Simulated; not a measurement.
A structure file:

```yaml
crystal:
  lattice:
    - [2.51968, 0.00000, 0.00000]
    - [-1.25984, 2.18211, 0.00000]
    - [0.00000, 0.00000, 5.89458]
  atoms:
    - { symbol: Ni, position: [0.00000, 0.00000, 0.00000] }
    - { symbol: Ni, position: [0.66667, 0.33333, 0.33333] }
    - { symbol: Ni, position: [0.33333, 0.66667, 0.66667] }
```

**Summarise the structure in words.**

The element is nickel. It belongs to space group R-3m (No. 166) and has a rhombohedral (trigonal R) lattice. The cell holds three atoms. Each Ni has twelve Ni in a cuboctahedral arrangement at 2.44 to 2.52 Å. The bonds build a three-dimensional framework.

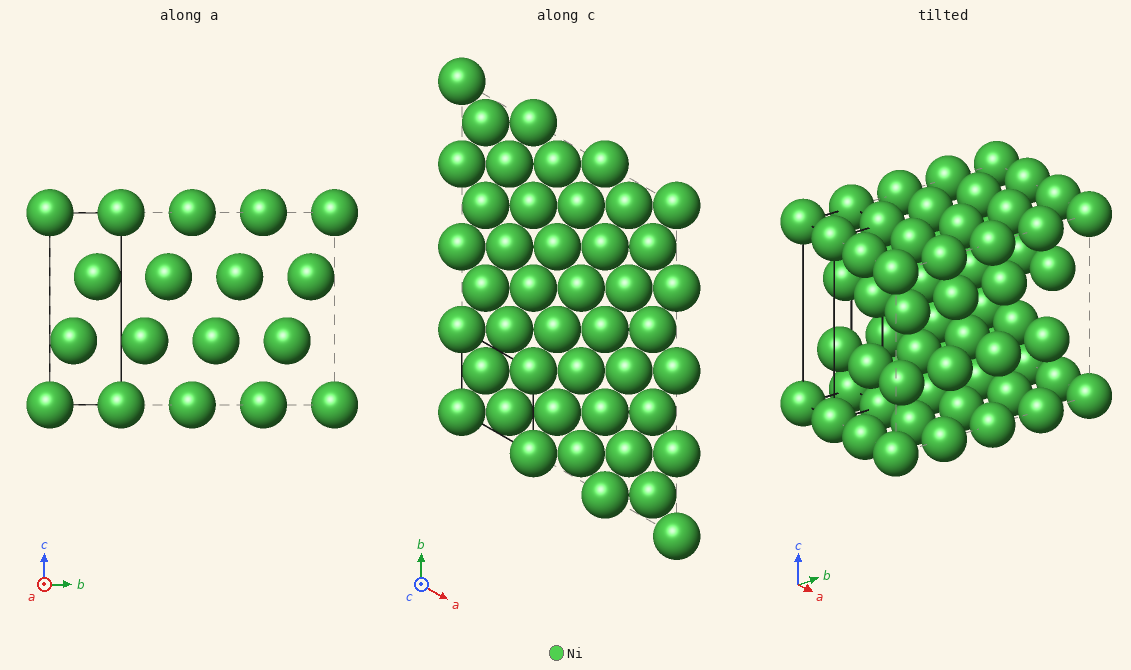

The figure gives a spheres-only picture of the atoms, viewed along the a axis, along the c axis and slightly off an axis. One conventional unit cell is drawn solid; the view covers 3×4×1 cells. Colours: nickel green.

The initial geometry was a structure based on an entry of the Crystallography Open Database. The cell was then strained or its atoms displaced on purpose. It was run through an electronic-structure code as a DFT input.

At this level of theory the run's own cell isn't at rest (stretched, at -8 GPa), so its distances can differ from those at equilibrium, the more so the softer the solid.

Timing: the PBEsol single point behind this needed 6.7 s (wall time) on 4 threads of Intel Xeon 6975P-C (Granite Rapids), with a peak memory of 0.66 GiB. The command was `dft run input.yaml --threads 4 --pin off --max-ram 10240MiB --backend cpu --events-out ev --progress --plain --runs-dir out`. The host was shared, and the program was a development build.
